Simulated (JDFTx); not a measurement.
## Geometry relaxation of Sr (part 2 of 2)

Sr (Fm-3m, 1 atom in the cell); Kohn-Sham DFT of a periodic cell, RPBE, SG15-PBE-1.2, no spin polarisation (JDFTx 1.7.0 (patched build)); cutoff 1088.45 eV, 4×4×4 k-mesh, fermi-dirac of 0.05 eV. The structure derives from an entry of the Crystallography Open Database.

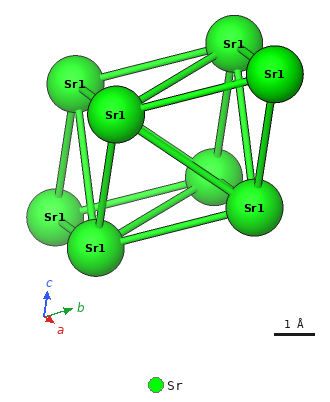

The geometry at step 2 of the log (ball-and-stick view of the cell of the calculation, seen slightly off an axis; atoms are numbered from 1 in the order of the input).

Output, continued
```
-------- Electronic minimization -----------
Will mix electronic density at each iteration.
	FillingsUpdate:  mu: +0.184605113  nElectrons: 10.000000
	FillingsUpdate:  mu: +0.184110812  nElectrons: 10.000000
SCF: Cycle:  0   F: -31.157296515823816   dF: -9.392e-06   |Residual|: 2.443e-03   |deigs|: 2.819e-04
	FillingsUpdate:  mu: +0.184140775  nElectrons: 10.000000
SCF: Cycle:  1   F: -31.157298913276254   dF: -2.397e-06   |Residual|: 1.108e-03   |deigs|: 4.454e-04
	FillingsUpdate:  mu: +0.184170515  nElectrons: 10.000000
SCF: Cycle:  2   F: -31.157299800048158   dF: -8.868e-07   |Residual|: 1.602e-04   |deigs|: 3.806e-04
	FillingsUpdate:  mu: +0.184170958  nElectrons: 10.000000
SCF: Cycle:  3   F: -31.157299827675590   dF: -2.763e-08   |Residual|: 5.614e-05   |deigs|: 4.993e-05
	FillingsUpdate:  mu: +0.184179596  nElectrons: 10.000000
SCF: Cycle:  4   F: -31.157299831202423   dF: -3.527e-09   |Residual|: 9.581e-05   |deigs|: 7.010e-05
	FillingsUpdate:  mu: +0.184176676  nElectrons: 10.000000
SCF: Cycle:  5   F: -31.157299838023768   dF: -6.821e-09   |Residual|: 2.155e-05   |deigs|: 4.186e-05
	FillingsUpdate:  mu: +0.184176339  nElectrons: 10.000000
SCF: Cycle:  6   F: -31.157299838330644   dF: -3.069e-10   |Residual|: 8.999e-06   |deigs|: 1.156e-05
	FillingsUpdate:  mu: +0.184176337  nElectrons: 10.000000
SCF: Cycle:  7   F: -31.157299838402430   dF: -7.179e-11   |Residual|: 2.379e-06   |deigs|: 8.769e-06
SCF: Converged (|Delta E|<1.000000e-09 for 2 iters).

Setting wave functions to eigenvectors of Hamiltonian
LatticeMinimize: 	Wolfe criterion not satisfied: alpha: 7  (E-E0)/|gdotd0|: -6.80691  gdotd/gdotd0: 0.943201 (taking cubic step)

-------- Electronic minimization -----------
Will mix electronic density at each iteration.
	FillingsUpdate:  mu: +0.184176337  nElectrons: 10.000000
	FillingsUpdate:  mu: +0.183190101  nElectrons: 10.000000
SCF: Cycle:  0   F: -31.157311146529295   dF: -3.759e-05   |Residual|: 4.890e-03   |deigs|: 5.612e-05
	FillingsUpdate:  mu: +0.183250785  nElectrons: 10.000000
SCF: Cycle:  1   F: -31.157320684529367   dF: -9.538e-06   |Residual|: 2.213e-03   |deigs|: 8.836e-04
	FillingsUpdate:  mu: +0.183310856  nElectrons: 10.000000
SCF: Cycle:  2   F: -31.157324236575239   dF: -3.552e-06   |Residual|: 3.191e-04   |deigs|: 7.668e-04
	FillingsUpdate:  mu: +0.183311946  nElectrons: 10.000000
SCF: Cycle:  3   F: -31.157324345840799   dF: -1.093e-07   |Residual|: 1.155e-04   |deigs|: 8.532e-05
	FillingsUpdate:  mu: +0.183328781  nElectrons: 10.000000
SCF: Cycle:  4   F: -31.157324364408524   dF: -1.857e-08   |Residual|: 1.769e-04   |deigs|: 1.324e-04
	FillingsUpdate:  mu: +0.183323274  nElectrons: 10.000000
SCF: Cycle:  5   F: -31.157324387111814   dF: -2.270e-08   |Residual|: 4.031e-05   |deigs|: 5.795e-05
	FillingsUpdate:  mu: +0.183322900  nElectrons: 10.000000
SCF: Cycle:  6   F: -31.157324388884835   dF: -1.773e-09   |Residual|: 9.103e-06   |deigs|: 7.194e-06
	FillingsUpdate:  mu: +0.183322652  nElectrons: 10.000000
SCF: Cycle:  7   F: -31.157324389160589   dF: -2.758e-10   |Residual|: 5.990e-06   |deigs|: 1.043e-05
	FillingsUpdate:  mu: +0.183322739  nElectrons: 10.000000
SCF: Cycle:  8   F: -31.157324389240511   dF: -7.992e-11   |Residual|: 4.314e-06   |deigs|: 1.221e-05
SCF: Converged (|Delta E|<1.000000e-09 for 2 iters).

Setting wave functions to eigenvectors of Hamiltonian
# Lattice vectors:
R =
[            0      5.76185      5.76185  ]
[      5.76185            0      5.76185  ]
[      5.76185      5.76185            0  ]
unit cell volume = 382.574

# Strain tensor in Cartesian coordinates:
[   0.00219865            0            0  ]
[            0   0.00219865            0  ]
[            0            0   0.00219865  ]

# Stress tensor in Cartesian coordinates [Eh/a0^3]:
[ -1.75751e-05            0            0  ]
[            0 -1.75751e-05            0  ]
[            0            0 -1.75751e-05  ]

# Ionic positions in cartesian coordinates:
ion Sr   0.000000000000000   0.000000000000000   0.000000000000000 1

# Forces in Cartesian coordinates:
force Sr  -0.000000000000000   0.000000000000000   0.000000000000000 1

# Energy components:
   Eewald =      -19.8931898134213441
       EH =        7.4093259439558556
     Eloc =      -24.6212717185852306
      Enl =        1.5045342301433349
      Exc =       -4.3103256194327422
       KE =        8.7539976952268219
-------------------------------------
     Etot =      -31.1569292821133033
       TS =        0.0003951071272089
-------------------------------------
        F =      -31.1573243892405110

LatticeMinimize: Iter:   1  F: -31.157324389240511  |grad|_K:  1.608e-03  alpha:  1.500e+01  linmin: -1.000e+00

-------- Electronic minimization -----------
Will mix electronic density at each iteration.
	FillingsUpdate:  mu: +0.183322739  nElectrons: 10.000000
	FillingsUpdate:  mu: +0.170825543  nElectrons: 10.000000
SCF: Cycle:  0   F: -31.155377592882907   dF: -6.092e-03   |Residual|: 6.147e-02   |deigs|: 9.849e-04
	FillingsUpdate:  mu: +0.171774615  nElectrons: 10.000000
SCF: Cycle:  1   F: -31.156888945662761   dF: -1.511e-03   |Residual|: 2.784e-02   |deigs|: 1.136e-02
	FillingsUpdate:  mu: +0.172682319  nElectrons: 10.000000
[... 7 further cycles ...]
SCF: Cycle:  9   F: -31.157473450992963   dF: -4.477e-10   |Residual|: 1.437e-05   |deigs|: 1.605e-05
	FillingsUpdate:  mu: +0.172849232  nElectrons: 10.000000
SCF: Cycle: 10   F: -31.157473451295747   dF: -3.028e-10   |Residual|: 2.284e-05   |deigs|: 9.230e-06
SCF: Converged (|Delta E|<1.000000e-09 for 2 iters).

Setting wave functions to eigenvectors of Hamiltonian
# Lattice vectors:
R =
[            0       5.8487       5.8487  ]
[       5.8487            0       5.8487  ]
[       5.8487       5.8487            0  ]
unit cell volume = 400.137

# Strain tensor in Cartesian coordinates:
[    0.0173061            0            0  ]
[            0    0.0173061            0  ]
[            0            0    0.0173061  ]

# Stress tensor in Cartesian coordinates [Eh/a0^3]:
[  3.14823e-07            0            0  ]
[            0  3.14823e-07            0  ]
[            0            0  3.14823e-07  ]

# Ionic positions in cartesian coordinates:
ion Sr   0.000000000000000   0.000000000000000   0.000000000000000 1

# Forces in Cartesian coordinates:
force Sr  -0.000000000000000   0.000000000000000   0.000000000000000 1

# Energy components:
   Eewald =      -19.5977663382721374
       EH =        7.5677782613287787
     Eloc =      -25.0658573163828393
      Enl =        1.5039546726581281
      Exc =       -4.3034913092792211
       KE =        8.7382513942181017
-------------------------------------
     Etot =      -31.1571306357291959
       TS =        0.0003428155665512
-------------------------------------
        F =      -31.1574734512957470

LatticeMinimize: Iter:   2  F: -31.157473451295747  |grad|_K:  3.012e-05  alpha:  1.000e+00  linmin:  1.000e+00

-------- Electronic minimization -----------
Will mix electronic density at each iteration.
	FillingsUpdate:  mu: +0.172849232  nElectrons: 10.000000
	FillingsUpdate:  mu: +0.173064435  nElectrons: 10.000000
SCF: Cycle:  0   F: -31.157472577493934   dF: -1.710e-06   |Residual|: 1.087e-03   |deigs|: 1.163e-05
	FillingsUpdate:  mu: +0.173047954  nElectrons: 10.000000
SCF: Cycle:  1   F: -31.157473312591826   dF: -7.351e-07   |Residual|: 4.990e-04   |deigs|: 2.095e-04
	FillingsUpdate:  mu: +0.173032854  nElectrons: 10.000000
[... 3 further cycles ...]
SCF: Cycle:  5   F: -31.157473504995885   dF: -3.713e-10   |Residual|: 2.472e-06   |deigs|: 1.571e-05
	FillingsUpdate:  mu: +0.173030418  nElectrons: 10.000000
SCF: Cycle:  6   F: -31.157473505047992   dF: -5.211e-11   |Residual|: 1.955e-06   |deigs|: 6.173e-06
SCF: Converged (|Delta E|<1.000000e-09 for 2 iters).

Setting wave functions to eigenvectors of Hamiltonian
# Lattice vectors:
R =
[            0      5.84714      5.84714  ]
[      5.84714            0      5.84714  ]
[      5.84714      5.84714            0  ]
unit cell volume = 399.817

# Strain tensor in Cartesian coordinates:
[    0.0170343            0            0  ]
[            0    0.0170343            0  ]
[            0            0    0.0170343  ]

# Stress tensor in Cartesian coordinates [Eh/a0^3]:
[ -1.10266e-08            0            0  ]
[            0 -1.10266e-08            0  ]
[            0            0 -1.10266e-08  ]

# Ionic positions in cartesian coordinates:
ion Sr   0.000000000000000   0.000000000000000   0.000000000000000 1

# Forces in Cartesian coordinates:
force Sr   0.000000000000000  -0.000000000000000   0.000000000000000 1

# Energy components:
   Eewald =      -19.6030052970439854
       EH =        7.5649437018778549
     Eloc =      -25.0579482992344005
      Enl =        1.5039673570629153
      Exc =       -4.3036109429267206
       KE =        8.7385234462773820
-------------------------------------
     Etot =      -31.1571300339869595
       TS =        0.0003434710610324
-------------------------------------
        F =      -31.1574735050479923

LatticeMinimize: Iter:   3  F: -31.157473505047992  |grad|_K:  1.054e-06  alpha:  1.000e+00  linmin:  1.000e+00

-------- Electronic minimization -----------
Will mix electronic density at each iteration.
	FillingsUpdate:  mu: +0.173030418  nElectrons: 10.000000
	FillingsUpdate:  mu: +0.173023355  nElectrons: 10.000000
SCF: Cycle:  0   F: -31.157473502379418   dF: -3.872e-10   |Residual|: 3.488e-06   |deigs|: 4.587e-06
	FillingsUpdate:  mu: +0.173023459  nElectrons: 10.000000
SCF: Cycle:  1   F: -31.157473504251911   dF: -1.872e-09   |Residual|: 3.469e-05   |deigs|: 1.438e-05
	FillingsUpdate:  mu: +0.173023410  nElectrons: 10.000000
[... 4 further cycles ...]
SCF: Cycle:  6   F: -31.157473504483384   dF: -1.083e-10   |Residual|: 2.239e-05   |deigs|: 3.760e-06
	FillingsUpdate:  mu: +0.173023830  nElectrons: 10.000000
SCF: Cycle:  7   F: -31.157473504705823   dF: -2.224e-10   |Residual|: 1.805e-05   |deigs|: 2.287e-06
SCF: Converged (|Delta E|<1.000000e-09 for 2 iters).

Setting wave functions to eigenvectors of Hamiltonian
LatticeMinimize: 	Wolfe criterion not satisfied: alpha: 1  (E-E0)/|gdotd0|: 3.01557  gdotd/gdotd0: -19.2287 (taking cubic step)

-------- Electronic minimization -----------
Will mix electronic density at each iteration.
	FillingsUpdate:  mu: +0.173023830  nElectrons: 10.000000
	FillingsUpdate:  mu: +0.173028411  nElectrons: 10.000000
SCF: Cycle:  0   F: -31.157473503736728   dF: -2.325e-10   |Residual|: 2.594e-06   |deigs|: 1.552e-06
	FillingsUpdate:  mu: +0.173028321  nElectrons: 10.000000
SCF: Cycle:  1   F: -31.157473504631412   dF: -8.947e-10   |Residual|: 2.476e-05   |deigs|: 3.241e-06
SCF: Converged (|Delta E|<1.000000e-09 for 2 iters).

Setting wave functions to eigenvectors of Hamiltonian
LatticeMinimize: 	Wolfe criterion not satisfied: alpha: 0.501667  (E-E0)/|gdotd0|: 3.67137  gdotd/gdotd0: 20.9023 (taking cubic step)

-------- Electronic minimization -----------
Will mix electronic density at each iteration.
	FillingsUpdate:  mu: +0.173028321  nElectrons: 10.000000
	FillingsUpdate:  mu: +0.173030267  nElectrons: 10.000000
SCF: Cycle:  0   F: -31.157473504960521   dF: -9.635e-12   |Residual|: 3.201e-07   |deigs|: 1.331e-06
	FillingsUpdate:  mu: +0.173030277  nElectrons: 10.000000
SCF: Cycle:  1   F: -31.157473505069728   dF: -1.092e-10   |Residual|: 5.954e-06   |deigs|: 2.589e-06
SCF: Converged (|Delta E|<1.000000e-09 for 2 iters).

Setting wave functions to eigenvectors of Hamiltonian
LatticeMinimize: 	Wolfe criterion not satisfied: alpha: 0.00567011  (E-E0)/|gdotd0|: -0.191557  gdotd/gdotd0: 1.00896 (taking cubic step)

-------- Electronic minimization -----------
Will mix electronic density at each iteration.
	FillingsUpdate:  mu: +0.173030277  nElectrons: 10.000000
	FillingsUpdate:  mu: +0.173030216  nElectrons: 10.000000
SCF: Cycle:  0   F: -31.157473505070790   dF: -8.953e-13   |Residual|: 2.090e-07   |deigs|: 1.205e-06
	FillingsUpdate:  mu: +0.173030223  nElectrons: 10.000000
SCF: Cycle:  1   F: -31.157473505076755   dF: -5.965e-12   |Residual|: 1.662e-06   |deigs|: 3.178e-06
SCF: Converged (|Delta E|<1.000000e-09 for 2 iters).

Setting wave functions to eigenvectors of Hamiltonian
# Lattice vectors:
R =
[            0      5.84714      5.84714  ]
[      5.84714            0      5.84714  ]
[      5.84714      5.84714            0  ]
unit cell volume = 399.817

# Strain tensor in Cartesian coordinates:
[    0.0170343            0            0  ]
[            0    0.0170343            0  ]
[            0            0    0.0170343  ]

# Stress tensor in Cartesian coordinates [Eh/a0^3]:
[  3.00467e-08            0            0  ]
[            0  3.00467e-08            0  ]
[            0            0  3.00467e-08  ]

# Ionic positions in cartesian coordinates:
ion Sr   0.000000000000000   0.000000000000000   0.000000000000000 1

# Forces in Cartesian coordinates:
force Sr  -0.000000000000000   0.000000000000000  -0.000000000000000 1

# Energy components:
   Eewald =      -19.6030043396639542
       EH =        7.5649557492571384
     Eloc =      -25.0579710382820942
      Enl =        1.5039694308633076
      Exc =       -4.3036131052278908
       KE =        8.7385332725930205
-------------------------------------
     Etot =      -31.1571300304604684
       TS =        0.0003434746162884
-------------------------------------
        F =      -31.1574735050767551

LatticeMinimize: Iter:   4  F: -31.157473505076755  |grad|_K:  2.873e-06  alpha:  5.699e-03  linmin:  1.000e+00
LatticeMinimize: Converged (|Delta F|<1.000000e-06 for 2 iters).

Dumping 'run.eigStats' ...
	eMin: -1.185497 at state 0 ( [ +0.000000 +0.000000 +0.000000 ] spin 0 )
	HOMO: +0.168111 at state 2 ( [ +0.000000 +0.000000 +0.500000 ] spin 0 )
	mu  : +0.173030
	LUMO: +0.174226 at state 7 ( [ +0.250000 +0.500000 -0.250000 ] spin 0 )
	eMax: +0.354008 at state 7 ( [ +0.250000 +0.500000 -0.250000 ] spin 0 )
	HOMO-LUMO gap: +0.006114
	Optical gap  : +0.035814 at state 6 ( [ +0.000000 +0.500000 +0.500000 ] spin 0 )
Done!
```

Trajectory as extended XYZ (Å, eV, eV/Å), 5 frames, from step=0 to step=4
```
1
Lattice="0.0000 3.0424 3.0424 3.0424 0.0000 3.0424 3.0424 3.0424 0.0000" Properties=species:S:1:pos:R:3:forces:R:3 step=0 energy=-847.83269
Sr    0.0000    0.0000    0.0000    0.0000   0.0000   0.0000
1
Lattice="0.0000 3.0490 3.0490 3.0490 0.0000 3.0490 3.0490 3.0490 0.0000" Properties=species:S:1:pos:R:3:forces:R:3 step=1 energy=-847.83399
Sr    0.0000    0.0000    0.0000    0.0000   0.0000   0.0000
1
Lattice="0.0000 3.0950 3.0950 3.0950 0.0000 3.0950 3.0950 3.0950 0.0000" Properties=species:S:1:pos:R:3:forces:R:3 step=2 energy=-847.83804
Sr    0.0000    0.0000    0.0000    0.0000   0.0000   0.0000
1
Lattice="0.0000 3.0942 3.0942 3.0942 0.0000 3.0942 3.0942 3.0942 0.0000" Properties=species:S:1:pos:R:3:forces:R:3 step=3 energy=-847.83805
Sr    0.0000    0.0000    0.0000    0.0000   0.0000   0.0000
1
Lattice="0.0000 3.0942 3.0942 3.0942 0.0000 3.0942 3.0942 3.0942 0.0000" Properties=species:S:1:pos:R:3:forces:R:3 step=4 energy=-847.83805
Sr    0.0000    0.0000    0.0000    0.0000   0.0000   0.0000
```

The run was set up as follows.

Input
```
lattice \
    0.0000000000     5.7492082753     5.7492082753 \
    5.7492082753     0.0000000000     5.7492082753 \
    5.7492082753     5.7492082753     0.0000000000
coords-type Cartesian
ion Sr     0.0000000000     0.0000000000     0.0000000000 1

ion-species pseudo/Sr.upf
elec-cutoff 40
elec-ex-corr gga-x-rpbe gga-c-pbe
kpoint-folding 4 4 4
elec-smearing Fermi 0.0018374661
elec-n-bands 10
electronic-SCF nIterations 100 energyDiffThreshold 1e-09
electronic-minimize nIterations 30 energyDiffThreshold 1e-7
forces-output-coords Cartesian
lattice-minimize nIterations 40 energyDiffThreshold 1e-6

dump-name run.$VAR
dump End Ecomponents EigStats BandEigs Kpoints Forces Stress ElecDensity KEdensity
```

Launched with:
```bash
jdftx -c 1 -i Sr.in -o Sr.out
```

Results in brief

```tsv
quantity	value
outcome	converged
space group (tolerance 0.01 Å)	Fm-3m (225)
electrons treated	10
free energy	−847.8380 eV
Fermi energy	4.708 eV
gap on the k-point mesh	none (metallic)
pressure	0.00 GPa
final volume	59.25 Å³
largest force (length of the vector) at the end	under 0.001 eV/Å
final cell	a = 4.376 Å, b = 4.376 Å, c = 4.376 Å, α = 60.00°, β = 60.00°, γ = 60.00°
hardware	1 thread of Arm Neoverse V1, 24 GiB of memory available, shared host
```

Remarks

Points of doubt noted for this run: coarse mesh.
